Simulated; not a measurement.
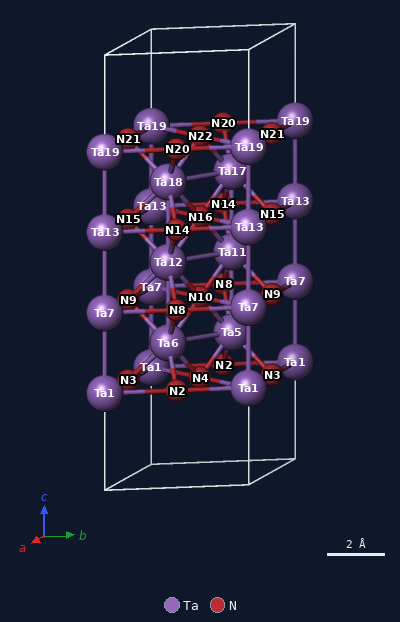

Fig. 1: The structure as given in the input (ball-and-stick view of the cell of the calculation, with the vacuum cut short, seen slightly off an axis; atoms are numbered from 1 in the order of the input). An atom can appear more than once, as a periodic image.

**Single-point calculation, with input and output: Ta₅N₆ (part 1 of 2)**

The run: single-point calculation of Ta₅N₆ (slab, 22 atoms in the cell). Method and program: DFT PBEsol, scalar-relativistic, plane waves, PAW, no spin polarisation.

The structure derives from an entry of the Crystallography Open Database. It belongs to a series of runs on one base structure; here: vacuum: 22. Figures and captions count atoms from 1; the log counts them from 0 in places.

**Output**
```
Engine: dft, x86_64-unknown-linux-gnu
Pseudopotentials: kind: paw
Pseudopotential: Ta, paw, valence charge 13, recommended cutoff 420 eV (normal), Ta.paw
Pseudopotential: N, paw, valence charge 5, recommended cutoff 420 eV (normal), N.paw
Functional definition: PBEsol
  exchange = pbesol_x
  correlation = pbesol_c
Crystal: 22 atoms, lattice volume = 720.572 Å³
Basis set: ecut = 420 eV, 14041 PW (Γ), exchange–correlation on 72×72×432 points (8 copies of the dense FFT grid, shifted against one another)
Bands: 117, of which v1, the nominal top of the filled ones, is band 95 counted from 1 (94 counted from 0)
Symmetry: 12 space group operations
k-points: 12 of 81
Non-local potential: Ta, projectors of the file, l = 0: 3, l = 1: 2, l = 2: 2, l = 3: 1
Non-local potential: N, projectors of the file, l = 0: 2, l = 1: 2, l = 2: 1
PAW form: soft (Blöchl's): semilocal exchange-correlation on the pseudo side does not see the compensation charge
PAW frozen core: Ta, regenerated for the run's functional, and the local potential with it (the file was generated under x = pbe(κ = 0.804, μ = 0.2195149727645171), c = pbe(β = 0.06672455060314922))
PAW frozen core: N, regenerated for the run's functional, and the local potential with it (the file was generated under x = pbe(κ = 0.804, μ = 0.2195149727645171), c = pbe(β = 0.06672455060314922))
PAW one-centre angular grid: Ta, 590 points (default); XC on 64 Gauss nodes
PAW one-centre angular grid: N, 110 points (default); XC on 64 Gauss nodes
Initial density: superposition of atomic densities (neutral atoms: chi_scale 0, normalization atom), corrected by the library's trained network
Initial wavefunctions: pseudopotential atomic-orbital guess
Functional: x = pbesol(κ = 0.804, μ = 0.12345679012345678), c = pbesol(β = 0.046)
SCF iter   1: F=—  HF=-102612.355364 eV  |F-HF|=—  |Δ(HF+E_count)|=         —  Δρ=8.70e-3  dr2=1.07e0  ethr=1.77e-3  p=0.000 e·Å  D=1.37e-13 V/Å  ΔV_dip=-0.00 eV  dr2_dipole=1.06e-7  V_vac-E_F(+/−)=4.99/4.99 eV  ⟨swp⟩=9.5  Hψ=7359  notcnv=0  defer=1
efield: sawtooth ramp at fractional position 0.9800 (placed from the atoms, in the widest stretch of the axis that holds none; the zero of the levels goes with the place), width 0.0400; the density the first Hamiltonian is built on has a dipole p = 0.000 e·Å; the dipole correction subtracts the counter field D = 1.37e-13 V/Å, which shifts the + side's vacuum level by -0.00 eV against the − side's; the planar-averaged density in the ramp window peaks in size at 2.7e-6 e/Å³
preconditioner: auto → LDOS  [metal: Δε(μ)=0.013 eV  Ē_g=8.150 eV  σ=0.100 eV  W_gap=0.07  n_scr=122 (ndim 8)  ℏωp=14.5 eV  f_vac=0.610  D(μ)=16.72/eV (n_scr^D=110)  β→1.0]
SCF iter   2: F=—  HF=-102612.283291 eV  |F-HF|=—  |Δ(HF+E_count)|=   7.21e-2  Δρ=4.00e-3  dr2=1.27e-1  ethr=5.61e-4  p=-0.000 e·Å  D=-1.28e-6 V/Å  ΔV_dip=0.00 eV  dr2_dipole=3.91e-8  V_vac-E_F(+/−)=5.04/5.04 eV  ⟨swp⟩=2.1  Hψ=2308  notcnv=0  defer=147
SCF iter   3: F=—  HF=-102612.266830 eV  |F-HF|=—  |Δ(HF+E_count)|=   1.65e-2  Δρ=1.48e-3  dr2=4.63e-2  ethr=6.67e-5  p=-0.000 e·Å  D=-9.30e-7 V/Å  ΔV_dip=0.00 eV  dr2_dipole=1.31e-9  V_vac-E_F(+/−)=5.04/5.04 eV  ⟨swp⟩=2.1  Hψ=1907  notcnv=0  defer=147
SCF iter   4: F=—  HF=-102612.264261 eV  |F-HF|=—  |Δ(HF+E_count)|=   2.57e-3  Δρ=5.25e-4  dr2=6.75e-3  ethr=2.44e-5  p=-0.000 e·Å  D=-6.34e-7 V/Å  ΔV_dip=0.00 eV  dr2_dipole=2.41e-9  V_vac-E_F(+/−)=5.04/5.04 eV  ⟨swp⟩=2.0  Hψ=1750  notcnv=0  defer=147
SCF iter   5: F=—  HF=-102612.263846 eV  |F-HF|=—  |Δ(HF+E_count)|=   4.15e-4  Δρ=1.33e-4  dr2=2.84e-4  ethr=3.55e-6  p=-0.000 e·Å  D=-2.60e-7 V/Å  ΔV_dip=0.00 eV  dr2_dipole=1.02e-9  V_vac-E_F(+/−)=5.03/5.03 eV  ⟨swp⟩=2.0  Hψ=1660  notcnv=0  defer=147
SCF iter   6: F=—  HF=-102612.263873 eV  |F-HF|=—  |Δ(HF+E_count)|=   2.79e-5  Δρ=2.66e-5  dr2=8.45e-6  ethr=1.50e-7  p=-0.000 e·Å  D=-1.38e-7 V/Å  ΔV_dip=0.00 eV  dr2_dipole=3.79e-11  V_vac-E_F(+/−)=5.03/5.03 eV  ⟨swp⟩=2.2  Hψ=1896  notcnv=0  defer=147
SCF iter   7: F=—  HF=-102612.264586 eV  |F-HF|=—  |Δ(HF+E_count)|=   7.13e-4  Δρ=9.54e-6  dr2=1.58e-6  ethr=4.45e-9  p=-0.000 e·Å  D=-4.72e-8 V/Å  ΔV_dip=0.00 eV  dr2_dipole=1.09e-12  V_vac-E_F(+/−)=5.03/5.03 eV  ⟨swp⟩=2.8  Hψ=2440  notcnv=0  defer=88
SCF iter   8: F=—  HF=-102612.264587 eV  |F-HF|=—  |Δ(HF+E_count)|=   4.63e-7  Δρ=3.12e-6  dr2=1.07e-7  ethr=5.26e-11  p=-0.000 e·Å  D=-3.51e-9 V/Å  ΔV_dip=0.00 eV  dr2_dipole=3.52e-14  V_vac-E_F(+/−)=5.03/5.03 eV  ⟨swp⟩=21.1  Hψ=14878  notcnv=0
SCF iter   9: F=-102612.264587 eV  HF=-102612.264587 eV  |F-HF|=2.79e-7  |Δ(HF+E_count)|=   2.81e-7  Δρ=1.05e-6  dr2=4.73e-9  ethr=5.26e-11  p=0.000 e·Å  D=2.08e-9 V/Å  ΔV_dip=-0.00 eV  dr2_dipole=4.35e-15  V_vac-E_F(+/−)=5.03/5.03 eV  ⟨swp⟩=11.2  Hψ=10400  notcnv=0
SCF 1 converged in 9 iterations: F = -102612.264587 eV  dr2 = 4.73e-9
  greatest PAW one-centre occupation: 1.000 electrons in one spin orbital (limit 2), on the Ta atom at site 11 (counted from 0), in its partial waves of l = 0
```

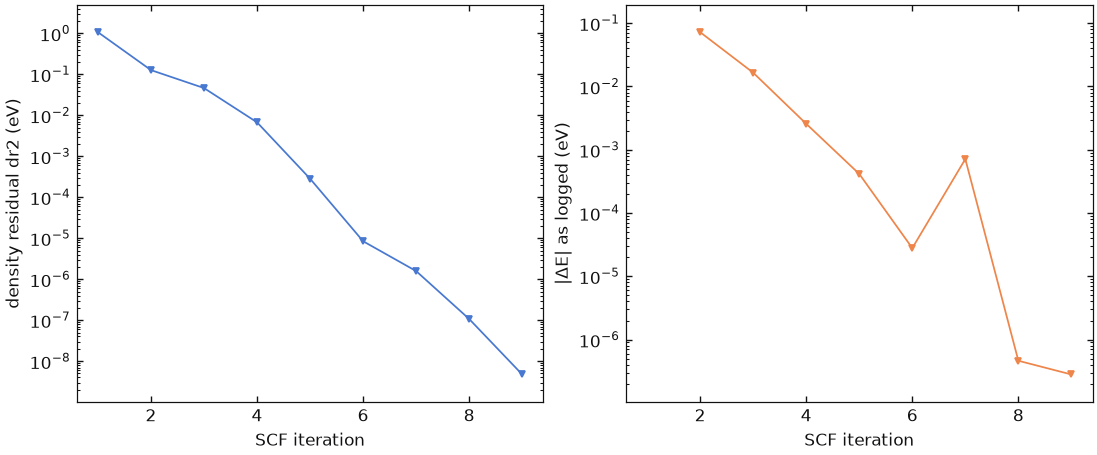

Fig. 2: Convergence of the self-consistent field: density residual dr2 and size of the energy change against the SCF iteration. The residual falls at every step.

```
WARN: The output density's exchange-correlation potential varies sharply where the density is thin. Do not read a vacuum level from v_tot or v_xc, or from such a field of the output density. On a cell that repeats whose density bears no net charge and no dipole along the vacuum's axis use v_es (v_loc + v_h of the components); under efield.dipole_correction with no amplitude use v_es + v_field, which holds any external_charges[].barrier, or the levels of the report's work_function block, which leave it out; under a non-zero efield.amplitude the vacuum is tilted and has no level; on a cell that repeats and bears such a dipole with no correction it is tilted too, and efield.dipole_correction with no amplitude gives each side of its ramp a level where efield: is served; in a cell that repeats whose density bears a net charge (total_charge, or a fill off its count) it is curved and has none; of a slab under crystal.periodic whose density bears no net charge use v_es, which has a level on each side, short of where the two are joined; of another it falls or rises all the way out and has none; of a slab beside external_charges read slab_vacuum_level instead, which it has where they leave it neutral. The grid or the basis barely resolves most such structure, and the values can differ between equally converged runs; as a rule a tighter scf.convergence.dr2_threshold does not remove it. Where the density itself ripples (under the LDA too) a higher basis.ecutwfc lessens it. The files hold the spikes' plane waves up to the density's cutoff. Files: v_tot_of_output_density and the like, and their columns of v_z.tsv (output.write_potential); v_xc_of_output_density and the like, and their columns of v_comp_z.tsv (output.write_potential_components). Measured: with its Gaussian average of σ = 0.25 Å subtracted twice, the exchange-correlation potential is over 0.1 eV at 987 of the grid points where the equally averaged density (valence and model cores) is under 1e-3 e/Å³, and 0.317 eV at the most among them, at an averaged density of 2.0e-8 e/Å³. The input density's (outcome.potential() and, of a run that writes arrays, v_tot and v_xc) is over 0.1 eV, so measured, at 203 points of its own thin density, 0.423 eV at the most. See output.write_potential in the manual, Limitations
SCF converged after 9 iterations
Free energy (F): -102612.264587 eV
Harris-Foulkes:  -102612.264587 eV  (|F-HF|=2.79e-7)
Internal energy: -102612.173283 eV  (E = F + TS)
E sigma→0 (E₀):  -102612.218935 eV
Entropy (-TS):   -0.091305 eV (-4.150 meV/atom)
Fermi energy:    2.708918 eV
Dipole field:    D = 0.000000 V/Å  (p = 0.000000 e·Å, saw-weighted, corrected)
Work function:   Φ+ = 5.0263 eV   Φ− = 5.0263 eV
Levels:          The Fermi level and band energies are counted from a zero that moves with the ramp; work functions are not
--- Per-component energies (eV) ---
  E_band       = -3639.802157
  E_kinetic    = 5193.082529
  E_local      = -324828.846238  (includes V_loc(G=0)·N_el)
  E_nonlocal   = 720.223835
  E_hartree    = 159793.712616
  E_xc         = -2873.307456
  E_vxc        = -2935.715397  (∫ρ·V_xc dr)
  E_paw        = -84189.579755  (= ΣΔE_a)
  E_vpaw       = -1375.965868  (= ΣTr[D̂ρ^β])
  E_aug_tail   = 0.002951  (compensation charges beyond the density's cutoff)
  E_efield     = 0.000000  (sawtooth field / dipole correction)
  E_vefield    = 0.000000  (∫n·V_field dr)
  E_ewald      = 143570.064586
  E_core_change = 2.473651  (= ΣΔE_core)
  E_smearing   = -0.091305  (= −TS)
  E_closure    = 0.000000  (closes the sum)
  Σ components = -102612.264587   (vs F -102612.264587, Δ=0.00e0)
--- Forces (eV/Å), atoms counted from 1 ---
  atom   1  Ta     0.00000000     0.00000000     1.93515437
  atom   2  N      0.00000000    -0.00000000     1.99653339
  atom   3  N      0.00000000     0.00000000     1.99653339
  atom   4  N      0.00000000    -0.00000000     1.99653339
  atom   5  Ta     0.00000000    -0.00000000    -5.16940153
  atom   6  Ta    -0.00000000     0.00000000    -5.16940153
  atom   7  Ta     0.00000000    -0.00000000    -0.58362150
  atom   8  N      0.00000000     0.00000000     0.68429907
  atom   9  N      0.00000000    -0.00000000     0.68429907
  atom  10  N      0.00000000     0.00000000     0.68429907
  atom  11  Ta     0.00000000    -0.00000000    -0.00000004
  atom  12  Ta    -0.00000000     0.00000000    -0.00000004
  atom  13  Ta    -0.00000000     0.00000000     0.58362134
  atom  14  N      0.00000000     0.00000000    -0.68429923
  atom  15  N      0.00000000     0.00000000    -0.68429923
  atom  16  N      0.00000000     0.00000000    -0.68429923
  atom  17  Ta     0.00000000    -0.00000000     5.16940171
  atom  18  Ta    -0.00000000     0.00000000     5.16940171
  atom  19  Ta    -0.00000000     0.00000000    -1.93515420
  atom  20  N      0.00000000    -0.00000000    -1.99653340
  atom  21  N      0.00000000    -0.00000000    -1.99653340
  atom  22  N      0.00000000    -0.00000000    -1.99653340
  max |Σ_I F_I| component: 2.10e-7 eV/Å
--- Stress (GPa, compression-positive) ---
       -4.473529      -0.000000       0.000000
        0.000000      -4.473529      -0.000000
        0.000000      -0.000000      -2.948928
  P = ⅓ Tr σ = -3.9653 GPa (-39.653 kbar)
--- Band table (eV; the first three rows and the last of 12) ---
  k-point 0: bands = ["-66.5226", "-66.5226", "-66.0848", "-66.0378", "-65.9971", "-65.9786", "-65.3778", "-65.3773", "-65.3320", "-65.3315", "-33.0279", "-32.9776", "-32.9776", "-32.8943", "-32.8943", "-32.8938", "-32.8938", "-32.8336", "-32.8231", "-32.8173", "-32.6850", "-32.6850", "-32.5808", "-32.5808", "-32.4620", "-32.4620", "-32.2787", "-32.2787", "-32.2729", "-32.2729", "-32.2533", "-32.1076", "-31.9926", "-31.9297", "-31.9077", "-31.8241", "-31.8241", "-31.8226", "-31.8226", "-31.8118", "-14.8239", "-13.5710", "-12.9017", "-12.9017", "-12.3618", "-12.3618", "-11.3873", "-11.1786", "-9.8923", "-9.8923", "-9.8863", "-9.8863", "-6.3949", "-5.0405", "-4.6953", "-4.6953", "-4.3816", "-4.2131", "-4.2131", "-3.3397", "-3.3397", "-3.2054", "-3.1442", "-3.1442", "-2.3468", "-2.2191", "-2.2191", "-2.1714", "-2.1714", "-1.4048", "-1.0453", "-0.9412", "-0.9412", "-0.1905", "-0.1905", "0.3923", "0.3923", "0.4768", "0.4768", "0.4986", "0.5579", "0.6269", "0.6809", "0.6809", "0.9176", "1.0292", "1.4038", "1.4038", "1.6675", "2.2869", "2.2869", "2.8616", "2.8616", "2.8800", "2.8880", "2.8880", "3.0539", "3.0573", "3.1383", "3.1383", "3.2293", "3.3249", "3.3249", "3.9331", "3.9331", "4.0586", "4.0586", "4.3294", "4.4622", "4.4622", "4.4833", "4.7939", "5.4884", "5.6705", "5.6705", "5.9896", "5.9896"]
```

Timing: the PBEsol single point behind this (22 atoms in its input) took 47 s of wall time on 2 threads of Intel Xeon 6975P-C (Granite Rapids), with a peak memory of 1.6 GiB. Command: `dft run input.yaml --threads 2 --pin off --max-ram 5120MiB --backend cpu --events-out ev --progress --plain --runs-dir out`. The host was shared with other jobs. The program was a development build.
